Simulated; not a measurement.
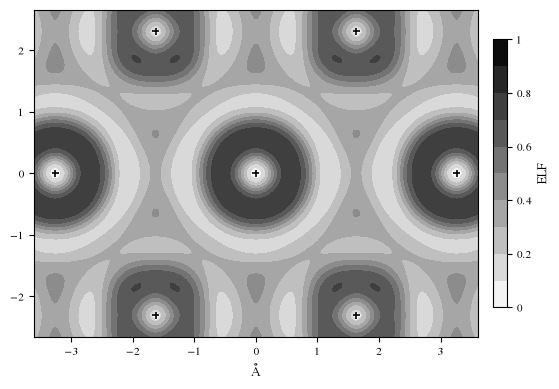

The ELF on a plane through atoms (crosses mark nuclei in the plane).

Level of theory: DFT r2SCAN, scalar-relativistic, plane waves, PAW.

Candidates:
A. Li$_{2}$O, a = 4.43 Å, b = 4.43 Å, c = 4.43 Å, α = 90.00°, β = 90.00°, γ = 90.00°. Space group Fm-3m; changed on purpose from its base cell (volume × 0.91); computed pressure about 10 GPa in this cell.
B. SnO, a = 3.36 Å, b = 5.67 Å, c = 4.22 Å, α = 90.00°, β = 90.00°, γ = 90.00°. Space group Pmn2₁; a cell that goes back to a database of computed crystals (as listed there, or changed since), not necessarily the ambient phase; not relaxed (largest force 0.6 eV/Å); computed pressure about −3 GPa in this cell.
C. NbRu, a = 3.26 Å, b = 3.26 Å, c = 3.26 Å, α = 90.00°, β = 90.00°, γ = 90.00°. Space group Pm-3m; changed on purpose from its base cell (volume × 1.10); computed pressure about −19 GPa in this cell; computed without spin polarisation.

Question: Which candidate gave the map?

Answer: Candidate C: NbRu on the (101̄) plane of the conventional cell, which holds Nb and Ru. Nb–Ru (2.82 Å): the ELF is about 0.25 at the midpoint; no shared electron pair shows on this line.

Cost: 3 timed runs behind this (r2SCAN single point; inputs of 2 to 4 atoms) took 6.7 to 36 s of wall time each, on 1 to 2 threads of Intel Xeon at 2.5 GHz (Skylake/Cascade Lake). Launch command of the longest: `dft run input.yaml --threads 2 --pin off --max-ram 5120MiB --backend cpu --events-out ev --progress --plain --runs-dir out`. The hosts were shared with other jobs. The program was a development build.
